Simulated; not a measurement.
Given this structure:

```cif
data_structure
_symmetry_space_group_name_H-M 'P 1'
_symmetry_Int_Tables_number 1
_cell_length_a 4.4032
_cell_length_b 4.4032
_cell_length_c 4.4032
_cell_angle_alpha 90.000
_cell_angle_beta 90.000
_cell_angle_gamma 90.000
_cell_volume 85.37
loop_
_atom_site_label
_atom_site_type_symbol
_atom_site_fract_x
_atom_site_fract_y
_atom_site_fract_z
_atom_site_occupancy
Al1 Al 0.00000 0.00000 0.00000 1
N1 N 0.25000 0.25000 0.25000 1
Al2 Al 0.00000 0.50000 0.50000 1
N2 N 0.25000 0.75000 0.75000 1
Al3 Al 0.50000 0.00000 0.50000 1
N3 N 0.75000 0.25000 0.75000 1
Al4 Al 0.50000 0.50000 0.00000 1
N4 N 0.75000 0.75000 0.25000 1
```

Characterise the structure given above.

The formula is AlN. It belongs to space group F-43m (No. 216) and has a face-centred cubic lattice. It adopts the structure known as zinc blende (sphalerite type). With Z = 4, the cell contains 4 Al, 4 N. The polyhedra are AlN4 tetrahedra; they share corners. The Al atoms are each bonded to four N in a tetrahedral arrangement at 1.91 Å. The coordination shell of N holds four Al in a tetrahedral arrangement at 1.91 Å. The bonds build a three-dimensional framework.

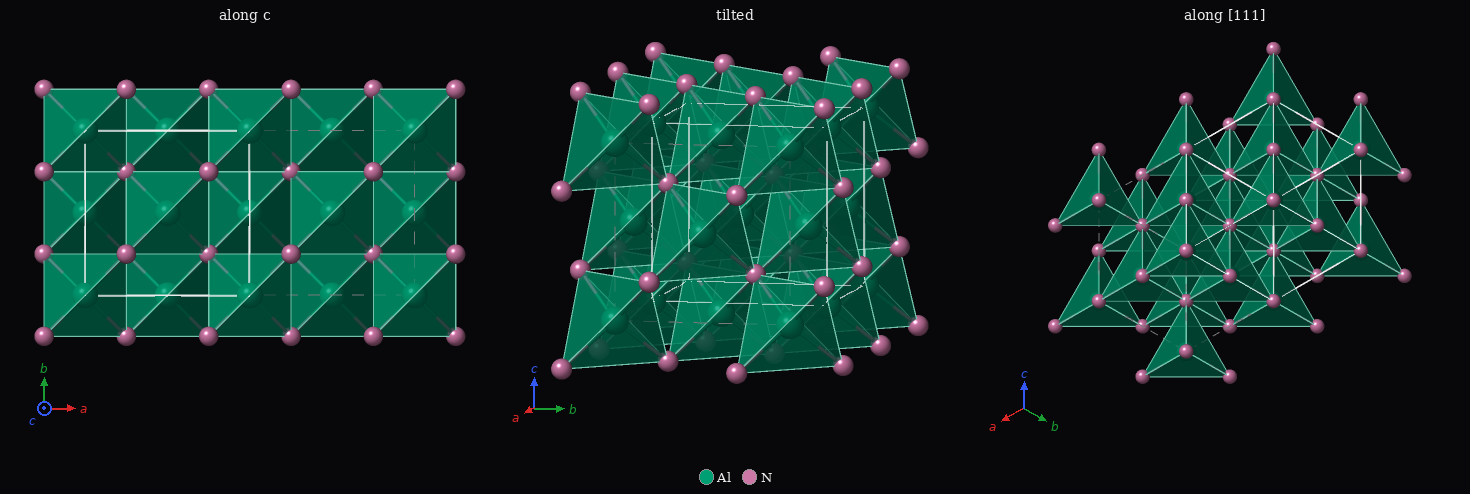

Crystal structure, polyhedral style, seen along the c axis, slightly off an axis and along [111]. The picture spans 2×1×1 cells, one conventional unit cell being drawn with solid lines. Some neighbours outside the box are added.

The structure comes from a structure listed in the Materials Project. Earlier steps of the study may have refined or changed the cell and positions. An electronic-structure calculation with the program was run on it.

A run of the PBE single point behind this (32 atoms in its input) took 1.2 s of wall time on 4 threads of Arm Neoverse V2, with a peak memory of 0.77 GiB. Launch command: `dft run input.yaml --threads 4 --pin off --max-ram 8192MiB --backend cpu --events-out ev --progress --plain --runs-dir out`. The host was shared, and the program was a development build.
